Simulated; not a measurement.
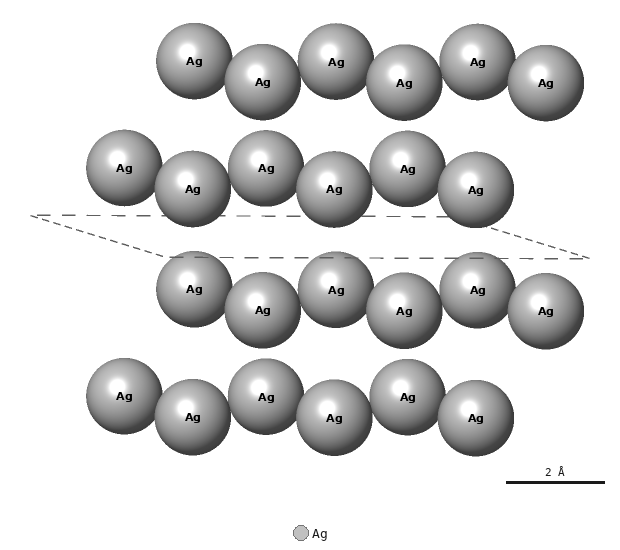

A scan of a crystal of Ag (P6_3/mmc): the crystal is pulled apart rigidly along the normal of the (0 0 1) plane of the conventional cell, at a cut between a plane of Ag below and one of Ag above, 2.37 Å apart. One cut stands in each cell, which starts 14.2 Å high; nothing is relaxed, and the dashed outline marks the cut. The picture shows the perfect crystal around the cut (dashed). The picture is a spheres-only view of the layers on both sides of the cut, seen from the side, nearly along the cut plane.

Method: DFT r2SCAN, scalar-relativistic, plane waves, PAW. Set-up: plane-wave cutoff 500 eV; k-point mesh 23 × 23 × 5; occupations gaussian; smearing width 0.15 eV; no spin polarisation. Energies (free energies at the smearing named) are counted from the relaxed crystal.

The input:
```yaml
crystal:
  lattice:
    - [-2.9036957659, 0.0, 0.0]
    - [-1.4518478829, -2.5146742981, 0.0]
    - [0.0, 0.0, 14.2435389879]
  atoms:
    - { symbol: Ag, position: [0.3333333333, 0.3333333333, 0.0833333333] }
    - { symbol: Ag, position: [0.3333333333, 0.3333333333, 0.4166666667] }
    - { symbol: Ag, position: [0.3333333333, 0.3333333333, 0.75] }
    - { symbol: Ag, position: [0.6666666667, 0.6666666667, 0.25] }
    - { symbol: Ag, position: [0.6666666667, 0.6666666667, 0.5833333333] }
    - { symbol: Ag, position: [0.6666666667, 0.6666666667, 0.9166666667] }
basis:
  ecutwfc: 500
kpoints:
  mp_grid: { grid: [23, 23, 5] }
hamiltonian:
  xc: r2scan
scf:
  occupations: { method: gaussian, width: 0.15 }
output:
  forces: true
  stress: true
  eigenvalues: true
  write_density: true
  write_potential: true
  elf: true
  volumetric_format: npy
```

Launched with:
```bash
dft run input.yaml --threads 2 --pin off --max-ram 5120MiB --backend cpu --events-out ev --progress --plain --runs-dir out
```

Q: What energies does the calculation give (the opening: −0.30, 0.00, 0.25, 0.50, 1.00, 1.50, 2.00, 3.00, 4.50, 6.00 Å)?

A:
```tsv
opening (Å)	ΔE per area (J/m²)
−0.30	0.433
0.00	0.000
0.25	0.138
0.50	0.415
1.00	0.962
1.50	1.333
2.00	1.553
3.00	1.749
4.50	1.807
6.00	1.813
```

At the widest opening, 6.00 Å, the energy has risen by 1.813 J/m², where the curve has levelled off: this is the ideal work of separation, the sum of the two unrelaxed surface energies of a slab 14.2 Å thick. The steepest rise lies between 0.25 Å and 0.50 Å, with a mean traction of about 11 GPa. Pressing the cut together by 0.30 Å costs 0.433 J/m².

Timing: 10 of the runs behind this (r2SCAN single point; inputs of 6 atoms) took 60 to 94 s of wall time each (median 78 s), on 2 threads of virtual AMD Turin (Zen 5). The hosts were shared, so the times are rough. The program was a development build.
